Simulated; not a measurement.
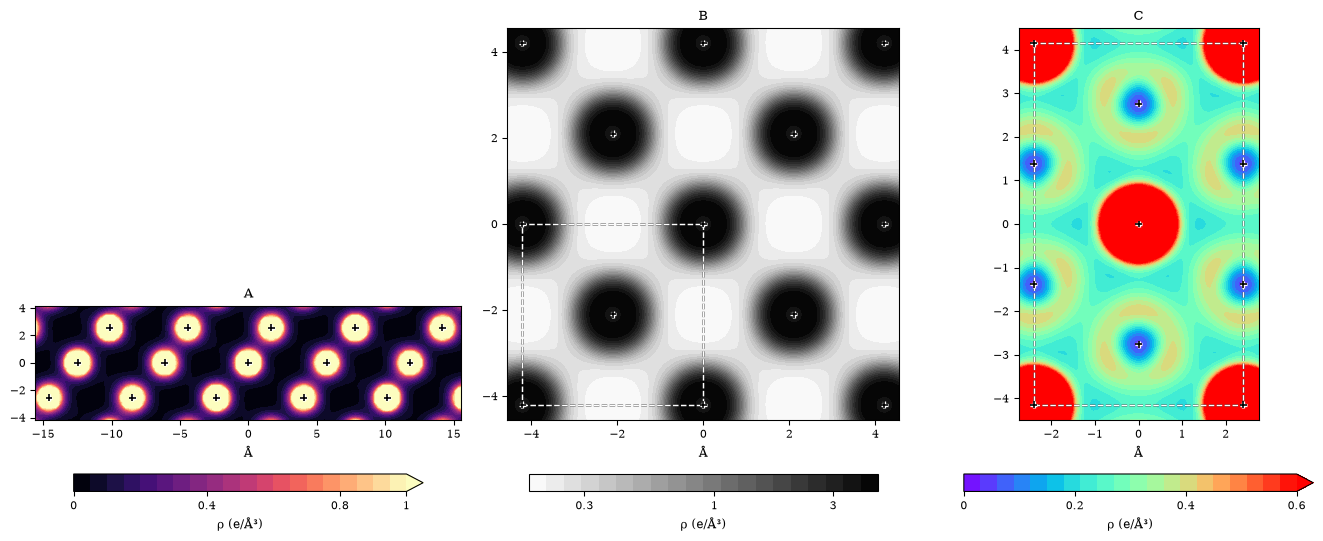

The valence pseudo-density of 3 systems, each on a plane through atoms (crosses mark nuclei in the plane).

The calculation used an electronic-structure code, DFT, PBE, PAW with the program's default frozen-core files, scalar-relativistic.

System 1: TiSi2, the (001) plane of the conventional cell. Space group Fddd; computed without spin polarisation.

System 2: Ta, the (001) plane of the conventional cell. Space group Fm-3m; computed pressure about 3 GPa in this cell; computed without spin polarisation.

```yaml
crystal:
  lattice:
    - [4.20589, 0.00000, 0.00000]
    - [0.00000, 4.20589, 0.00000]
    - [0.00000, 0.00000, 4.20589]
  atoms:
    - { symbol: Ta, position: [0.00000, 0.00000, 0.00000] }
    - { symbol: Ta, position: [0.50000, 0.50000, 0.00000] }
    - { symbol: Ta, position: [0.50000, 0.00000, 0.50000] }
    - { symbol: Ta, position: [0.00000, 0.50000, 0.50000] }
```

System 3: Bi2Te3, the (110) plane of the conventional cell. Space group R3m; changed on purpose from its base cell (zz strain of +2 %, PAW files); not relaxed (largest force 1.2 eV/Å).

### Which map belongs to which system?

Panel A is system 3, Bi2Te3: the plane holds Bi and Te. Bi–Te (3.04 Å): the density is about 0.3 e/Å³ at the midpoint. Panel B is system 2, Ta: the plane holds Ta. Ta–Ta (2.97 Å): ρ is about 0.27 e/Å³ halfway. Panel C is system 1, TiSi2: the plane holds Ti and Si. Ti–Si (2.77 Å): ρ at the midpoint is about 0.25 e/Å³.

Timing: 3 timed runs behind this took 2 to 18 s of wall time each, on 1 to 2 threads of Intel Xeon 6975P-C (Granite Rapids). Launch command of the longest: `dft run input.yaml --threads 2 --pin off --max-ram 6144MiB --backend cpu --events-out ev --progress --plain --runs-dir out`. The hosts were shared, and the program was a development build.
